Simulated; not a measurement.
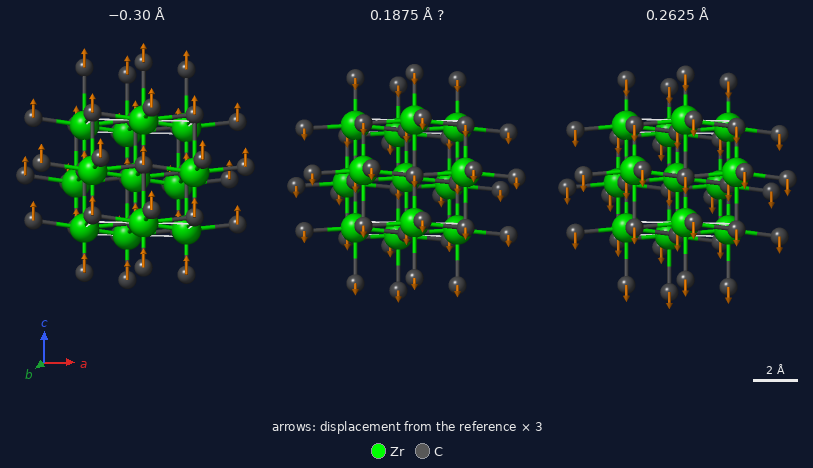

Solid ZrC (Fm-3m): the whole C sublattice is shifted rigidly, towards the nearest copy of atom 1 (Zr) at 2.350 Å, all else fixed. A ball-and-stick model of the conventional cell (4 times the calculation's cell), seen along the b axis, with a slight tilt. Orange arrows: displacements from the reference. Lengths and directions refer to the drawn axes.

Theory: DFT PBEsol, scalar-relativistic, plane waves, PAW. (plane-wave cutoff 420 eV; k-point mesh 18 × 18 × 18; occupations gaussian; smearing width 0.15 eV; no spin polarisation). Energies (free energies at the smearing named) are counted from the cell as listed in its source, which wasn't relaxed.

| displacement (Å) | energy change (meV/cell) |
| --- | --- |
| −0.3000 | 358 |
| −0.1500 | 78 |
| 0.0000 | 0 |
| 0.0375 | 5 |
| 0.0750 | 19 |
| 0.1125 | 44 |
| 0.1875 | ? |
| 0.2250 | 185 |
| 0.2625 | 262 |

### One row is withheld. What is its energy?

A straight line between the two neighbours gives 138 meV/cell. A cubic through the four nearest rows (0.0750, 0.1125, 0.2250, 0.2625) gives, with Lagrange weights, (−0.2000)(19) + (0.5000)(44) + (1.0000)(185) + (−0.3000)(262) = 125 meV/cell. The calculation gives 124 meV/cell, so the cubic is 1 meV/cell too high and the straight line 14 meV/cell too high, as the curve bends upwards here.

The whole profile:

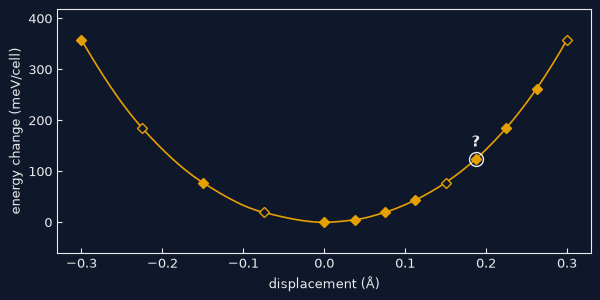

Cost: 9 of the runs behind this (PBEsol single point; inputs of 2 atoms) took 5.3 to 21 s of wall time each (median 21 s), on one thread of Arm Neoverse N1. Launch command: `dft run input.yaml --threads 1 --pin off --max-ram 2560MiB --backend cpu --events-out ev --progress --plain --runs-dir out`. The hosts were shared, so the times are rough. The program was a development build.
